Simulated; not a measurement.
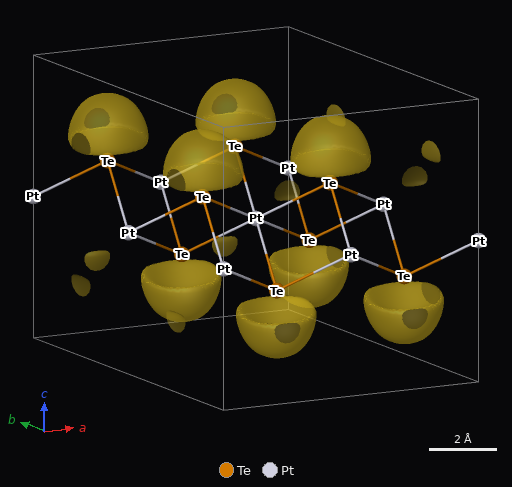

*Te₂Pt (slab). Isosurface of the ELF at 0.65 (yellow), seen at an oblique angle. Core shells and regions of very low density are left out. Sticks mark near contacts.*

Not relaxed (largest force 0.6 eV/Å).

Computed with DFT LDA, scalar-relativistic, plane waves, PAW.

```yaml
crystal:
  lattice:
    - [3.97372, 0.00000, 0.00000]
    - [-1.98686, 3.44134, 0.00000]
    - [0.00000, 0.00000, 31.44336]
  atoms:
    - { symbol: Te, position: [0.66667, 0.33333, 0.45521] }
    - { symbol: Pt, position: [0.00000, 0.00000, 0.50000] }
    - { symbol: Te, position: [0.33333, 0.66667, 0.54479] }
```

Question: What do the ELF domains correspond to?

Answer: At this value the surface marks out two lobes on Te, pointing away from the bonds (lone pairs), counted in one cell of 3 atoms. Counts are for one cell; the picture repeats the cell along the surface.

Values along some short contacts:
Te–Pt (2.69 Å): the ELF is about 0.55 at the midpoint.

Time and hardware: the run behind this (3 atoms in its input) took 8.2 s of wall time on 2 threads of Intel Xeon Platinum 8488C (Sapphire Rapids), with a peak memory of 0.68 GiB. The host was shared, so the time is rough. The program was a development build.
